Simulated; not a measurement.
## A series of single points on Cu

System: Cu (1 atom in the cell).
Method: Kohn-Sham DFT of a periodic cell, PBE0, built-in PAW, no spin polarisation.

The 5 runs differ only in the geometry, by an even scaling of the cell at fixed fractional positions. The structure derives from a Materials Project entry.

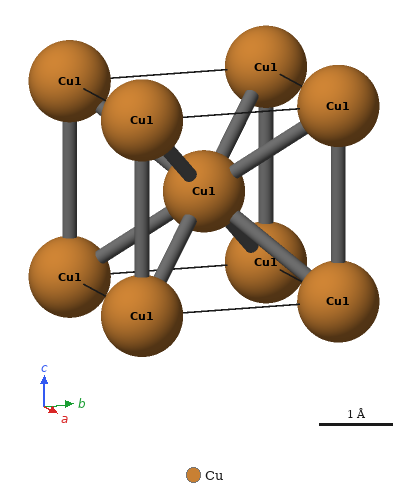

Figure 1. The structure of run 3 (ball-and-stick view of the cell 2 times as large as that of the calculation, set on its symmetry axes, seen slightly off an axis; atoms are numbered from 1 in the order of the input).

### Input of run 3
```yaml
crystal:
  lattice:
    - [-1.4331098516, 1.4331098516, 1.3668457257]
    - [1.4331098516, -1.4331098516, 1.3668457257]
    - [1.4331098516, 1.4331098516, -1.3668457257]
  atoms:
    - { symbol: Cu, position: [0.0, 0.0, 0.0] }
hamiltonian:
  xc: pbe0
  pseudopotentials: { kind: paw }
kpoints:
  mp_grid: { grid: [8, 8, 8] }
scf:
  occupations: { method: fermi_dirac, width: 0.05 }
output:
  forces: true
  stress: true
  eigenvalues: true
```

Run 4 differs from it as follows:
```diff
-    - [-1.4331098516, 1.4331098516, 1.3668457257]
-    - [1.4331098516, -1.4331098516, 1.3668457257]
-    - [1.4331098516, 1.4331098516, -1.3668457257]
+    - [-1.4523485211, 1.4523485211, 1.3851948378]
+    - [1.4523485211, -1.4523485211, 1.3851948378]
+    - [1.4523485211, 1.4523485211, -1.3851948378]
```

### Results, with one run withheld

```csv
run,volume per atom (Å³),"free energy per atom, from the lowest run given (meV)",pressure (GPa)
1,10.771,64.92,18.68
2,11.000,41.34,14.30
3,11.229,23.68,10.43
4,11.687,?,?
5,11.916,0.00,1.14
```

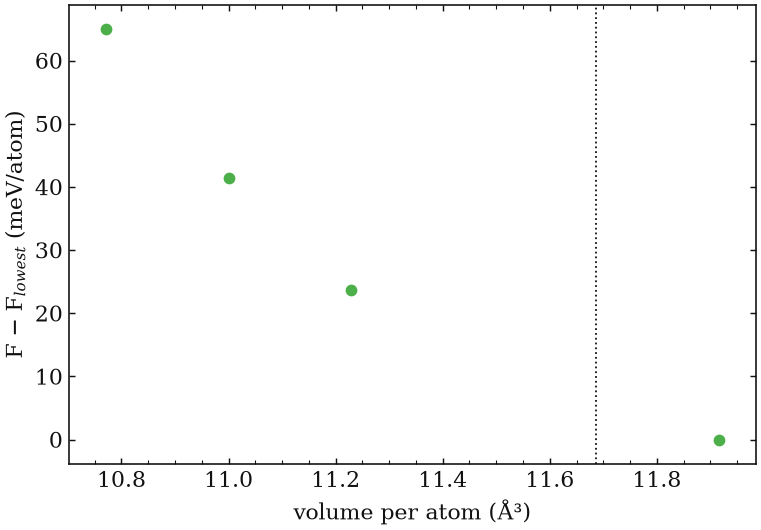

Figure 2. Free energy per atom of the runs given; the dotted line marks run 4.

Estimate the energy of run 4 from the others.

A quadratic polynomial in V^(−2/3) (the Birch–Murnaghan form), fitted to the 4 runs given, misses them by at most 0.05 meV per atom. With x = V^(−2/3) − 0.19958 Å⁻², it reads F = 24.534 + 5645.3 x + 3.2153e+05 x² (meV per atom). At run 4 it gives 3.42 meV per atom, and the run itself gives 3.61. The slope of the fit gives a pressure −dF/dV of 3.85 GPa there, and the run prints 3.88 GPa. The fit has no minimum inside this range.

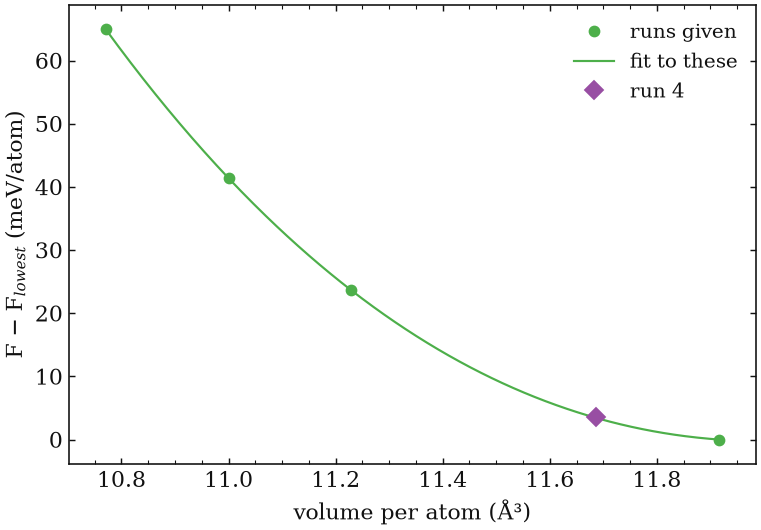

Figure 3. The fit and the withheld run.

### Output, shortened to warnings, some set-up lines, iterations and results (run 4)
```
Warning: output.stress: scf.convergence.dr2_threshold = 1e-7 eV (the SCF's general default) is looser than the 1e-10 eV advised for a printed stress (1e-10 eV for each atom of the cell: 1). What an SCF threshold leaves in a stress goes as its square root, and in the free energy as the threshold itself, and one threshold admits the most on a small cell: of the crystals measured, under no hybrid …
Warning: output.stress: scf.exx.energy_threshold = 1e-6 eV is looser than the 1e-8 eV advised for a stress under a hybrid functional (1e-8 eV for each atom of the cell: 1). Every SCF of the exchange loop can meet its threshold on dr2 while the loop round them stops early: no threshold on dr2 bounds what that leaves in the stress. Set scf.exx.energy_threshold to 1e-8 eV or tighter. The threshold …
Basis set: ecut = 420 eV, 225 PW (Γ), exchange–correlation on 36×36×36 points (8 copies of the dense FFT grid, shifted against one another)
Symmetry: 16 space group operations
k-points: 59 of 512
Initial density: superposition of atomic densities (neutral atoms: chi_scale 0, normalization atom), corrected by the library's trained network
[...]
SCF iter   1: F=—  HF=-6625.100408 eV  |F-HF|=—  |Δ(HF+E_count)|=         —  Δρ=2.82e-3  dr2=4.53e-4  ethr=1.77e-3  ⟨swp⟩=7.9  Hψ=3676  notcnv=0
SCF iter   2: F=—  HF=-6625.100358 eV  |F-HF|=—  |Δ(HF+E_count)|=   5.01e-5  Δρ=7.05e-4  dr2=1.12e-5  ethr=5.87e-8  ⟨swp⟩=3.2  Hψ=3494  notcnv=0
SCF iter   3: F=—  HF=-6625.100368 eV  |F-HF|=—  |Δ(HF+E_count)|=   9.62e-6  Δρ=3.38e-4  dr2=3.22e-6  ethr=5.87e-8  ⟨swp⟩=2.4  Hψ=1423  notcnv=0
SCF iter   4: F=—  HF=-6625.100372 eV  |F-HF|=—  |Δ(HF+E_count)|=   3.55e-6  Δρ=2.94e-5  dr2=4.24e-8  ethr=1.69e-8  ⟨swp⟩=3.0  Hψ=1705  notcnv=0
SCF iter   5: F=—  HF=-6625.100372 eV  |F-HF|=—  |Δ(HF+E_count)|=   1.11e-8  Δρ=7.55e-6  dr2=2.52e-9  ethr=2.23e-10  ⟨swp⟩=3.0  Hψ=1490  notcnv=0
[... 22 lines ...]
SCF iter   6: F=—  HF=-6624.179722 eV  |F-HF|=—  |Δ(HF+E_count)|=   4.66e-9  Δρ=8.18e-6  dr2=1.06e-7  ethr=8.74e-12  ⟨swp⟩=3.0  Hψ=1761  notcnv=0
SCF iter   7: F=—  HF=-6624.179722 eV  |F-HF|=—  |Δ(HF+E_count)|=  4.28e-10  Δρ=2.40e-7  dr2=1.02e-7  ethr=8.74e-12  ⟨swp⟩=2.1  Hψ=1397  notcnv=0
SCF iter   8: F=—  HF=-6624.179723 eV  |F-HF|=—  |Δ(HF+E_count)|=   7.89e-7  Δρ=1.69e-5  dr2=2.16e-8  ethr=1.11e-12 (applied; sched 1.00e-12)  ⟨swp⟩=4.9  Hψ=2623  notcnv=0
SCF iter   9: F=-6624.179723 eV  HF=-6624.179723 eV  |F-HF|=4.55e-12  |Δ(HF+E_count)|=   5.11e-9  Δρ=3.56e-7  dr2=3.69e-9  ethr=1.00e-12  ⟨swp⟩=4.0  Hψ=2469  notcnv=0
SCF 4 converged in 9 iterations: F = -6624.179723 eV  dr2 = 3.69e-9
  Residual-converged pass: ⟨swp⟩=1.2  Hψ=836  notcnv=0  max |occ|·‖R‖ = 2.4e-6 eV (tolerance 2.4e-6 eV)  dr2=3.69e-9  dr2_onsite=3.96e-12  max |Δocc| = 2.1e-15
hybrid outer 3: dexx = +4.904e-7 eV, tail = 1.26e-8 eV, Δε = 5.95e-3 eV (about 2.37e-4 eV left of the loop's levels)
hybrid SCF converged: 3 outer / 22 inner (+6 warm-up), last move |dexx| = 4.90e-7 eV, tail = 1.26e-8 eV
Stability not checked: this state was not tested for a lower state beside it, because the functional holds exact exchange (a hybrid, or Hartree-Fock), whose exchange loop this test does not read (fock_operator; see scf.lower_state_search)
Free energy (F): -6624.179723 eV
Frozen-core exchange: fock
Harris-Foulkes:  -6624.179723 eV  (|F-HF|=4.55e-12)
Internal energy: -6624.177497 eV  (E = F + TS)
E sigma→0 (E₀):  -6624.178610 eV
Entropy (-TS):   -0.002226 eV (-2.226 meV/atom)
Fermi energy:    16.635345 eV
--- Per-component energies (eV) ---
  E_band       = -421.124660
  E_kinetic    = 301.230765
  E_local      = -4056.319161  (includes V_loc(G=0)·N_el)
  E_nonlocal   = 401.546789
  E_hartree    = 1798.412187
  E_xc         = -68.652657
  E_vxc        = -88.505647  (∫ρ·V_xc dr)
  E_exx        = -116.833213  (= α·E_x^exact, valence–valence)
  E_paw        = -1575.300938  (= ΣΔE_a)
  E_vpaw       = -342.236219  (= ΣTr[D̂ρ^β])
  E_aug_tail   = 0.000314  (compensation charges beyond the density's cutoff)
  E_ewald      = -3308.026552
  E_core_change = -0.235031  (= ΣΔE_core)
  E_smearing   = -0.002226  (= −TS)
  E_closure    = -0.000000  (closes the sum)
  Σ components = -6624.179723   (vs F -6624.179723, Δ=0.00e0)
--- Forces (eV/Å), atoms counted from 1 ---
  atom   1  Cu    -0.00000000     0.00000000     0.00000000
  max |Σ_I F_I| component: 3.16e-30 eV/Å
--- Stress (GPa, compression-positive) ---
        4.003806      -0.000000       0.000000
       -0.000000       4.003806       0.000000
        0.000000      -0.000000       3.633439
  P = ⅓ Tr σ = 3.8804 GPa (38.804 kbar)
```

Warnings of the run: the exchange loop's threshold is looser than advised for the stress; the SCF threshold is looser than advised for the printed stress.

Timing: 5 timed runs behind this (PBE0 single point) took 19 to 23 s of wall time each (median 22 s), on one NVIDIA H100 GPU, with 2 threads of AMD EPYC 7R13 (Zen 3). The hosts were shared, so the times are rough. The program was a development build.
